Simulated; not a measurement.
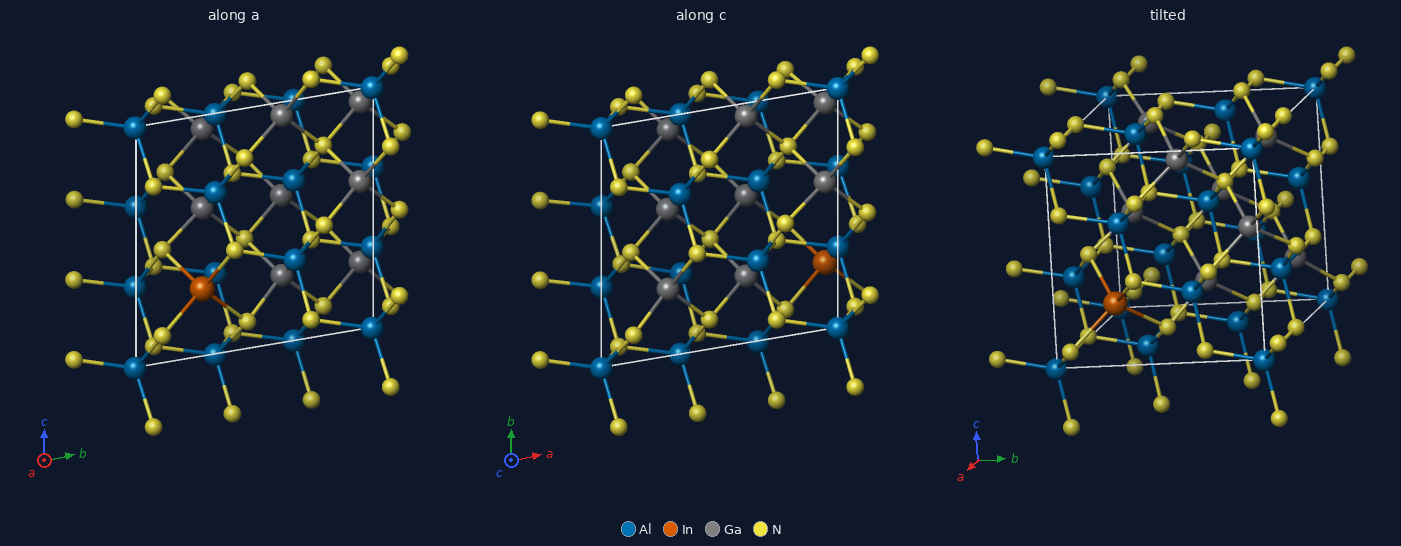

An orthographic ball-and-stick view of the structure, along the a axis, along the c axis and slightly off an axis. The simulation cell is outlined; an atom on or near a face, edge or corner is repeated at each equivalent position. A few atoms beyond the faces are included.

The material is Al9InGa8N18. The atoms follow space group R3m (No. 160); the Bravais lattice is rhombohedral (trigonal R). With Z = 1, the cell contains 9 Al, 1 In, 8 Ga, 18 N. Each Al has four N in a tetrahedral arrangement. Each In atom has four N in a tetrahedral arrangement around it. Ga is coordinated by four N in a tetrahedral arrangement. Coordination numbers (contacts within bonding distance): N 4. The bonds build a three-dimensional framework.

The cell started as a structure listed in the Materials Project, repeated into a supercell with a point defect put in. The atoms were relaxed in a fixed cell with the program, DFT PBE, scalar-relativistic, plane waves, PAW.

Run time: a run of the PBE relaxation behind this (36 atoms in its input) took 60 s (wall time) on 4 threads of Arm Neoverse V1, with a peak memory of 1.4 GiB. The host was shared, and the program was a development build.
